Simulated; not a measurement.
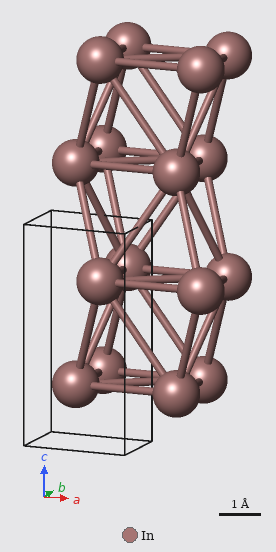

Reference structure: a symmetric starting cell of In. A ball-and-stick model of the cell of the calculation, repeated 2 × 2 × 2 with one cell outlined, seen slightly off an axis.

These are results of an electronic-structure code, DFT PBE, scalar-relativistic, plane waves, PAW, not measurements. Settings: plane-wave cutoff 420 eV; k-point mesh 15 × 15 × 8; occupations gaussian; smearing width 0.1 eV; no spin polarisation.

Change: The cell is strained by −1.2 % along c and −4.2 % across it (volume −9.3 %), the atoms keeping their fractional coordinates. No relaxation follows. The starting cell wasn't computed here and needn't be at equilibrium, so the pressure needn't be due to the change alone.

Predict the response.

Answer. Some distances before and after: In–In 3.335 → 3.196 Å, In–In 3.361 → 3.289 Å. The space group stays P6_3/mmc (No. 194). The pressure is 6.8 GPa (not all of it need come from the change, since the unchanged cell can be under pressure at this level too). The principal stresses (compression positive) are 5.8 GPa along c and 7.4 GPa across it. All forces vanish by symmetry.

The changed structure in the same view:

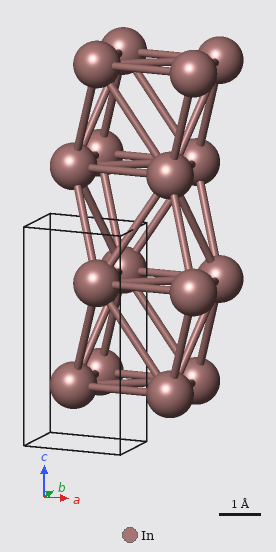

The PBE single point behind this (2 atoms in its input) took 11 s (wall time) on one thread (processor not recorded). Command: `dft run input.yaml --threads 1 --pin off --max-ram 1331MiB --backend cpu --events-out ev --progress --plain --runs-dir out`. The program was a development build.
